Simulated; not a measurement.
Input

```
crystal:
  lattice:
    - [3.4944112829, 0.0, 0.0]
    - [0.0, 7.5846865401, 0.0]
    - [-1.7376119976, 0.0, 6.1217560945]
  atoms:
    - { symbol: Ge, position: [0.5, 0.0, 0.0] }
    - { symbol: Ge, position: [0.5, 0.5, 0.0] }
    - { symbol: Ge, position: [0.75652318, 0.25, 0.51283958] }
    - { symbol: Ge, position: [0.24347682, 0.75, 0.48716042] }
    - { symbol: Pt, position: [0.96552046, 0.25, 0.93076592] }
    - { symbol: Pt, position: [0.03447954, 0.75, 0.06923408] }
    - { symbol: Pt, position: [0.16044292, 0.05882058, 0.32010354] }
    - { symbol: Pt, position: [0.83955708, 0.94117942, 0.67989646] }
    - { symbol: Pt, position: [0.83955708, 0.55882058, 0.67989646] }
    - { symbol: Pt, position: [0.16044292, 0.44117942, 0.32010354] }
basis:
  ecutwfc: 500
kpoints:
  mp_grid: { grid: [10, 6, 6] }
hamiltonian:
  xc: r2scan
scf:
  occupations: { method: gaussian, width: 0.1 }
output:
  forces: true
  stress: true
  eigenvalues: true
  populations: true
  write_density: true
  write_potential: true
  elf: true
  volumetric_format: npy
```

Launched as:

```sh
dft run input.yaml --threads 2 --pin off --max-ram 5120MiB --backend cpu --events-out ev --progress --plain --runs-dir out
```

Below, planes, directions and counts refer to the standardised cell (a = 3.49 Å, b = 12.24 Å, c = 7.58 Å, α = 90.00°, β = 90.00°, γ = 89.91°).

Space group P2₁/m; a cell that goes back to a database of computed crystals (as listed there, or changed since), not necessarily the ambient phase.

All numbers below come from DFT r2SCAN, scalar-relativistic, plane waves, PAW.

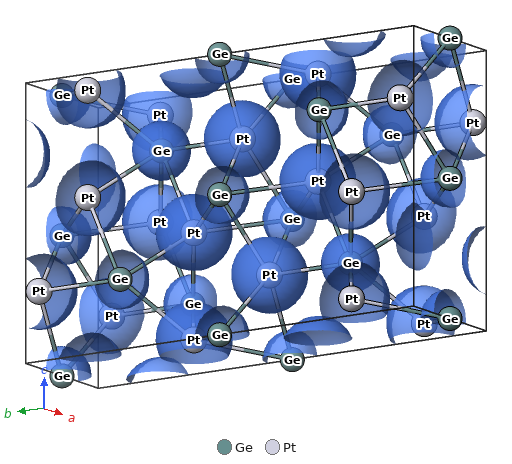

Ge2Pt3. Isosurface of the valence pseudo-density at 0.8 e/Å³ (blue), seen at an oblique angle. Sticks mark near contacts.

The density is the valence pseudo-density of a PAW calculation; it isn't the true density close to the nuclei.

How is the density connected at this value?

At this value the density breaks into separate islands; it holds about 75 % of the electrons treated as valence (semicore included). It bridges none of the near contacts. It is pinched off along the sampled Ge–Pt (2.56 Å), Ge–Pt (2.61 Å) and Ge–Pt (2.66 Å) contacts. On the grid the lowest density along these lines, outside the cores, is 0.45 e/Å³ (Ge–Pt, 2.56 Å), 0.4 e/Å³ (Ge–Pt, 2.61 Å) and 0.37 e/Å³ (Ge–Pt, 2.66 Å).

Run time: the r2SCAN single point behind this (10 atoms in its input) took 3 min on 2 threads of Arm Neoverse V1, with a peak memory of 2 GiB. The host was shared with other jobs. The program was a development build.
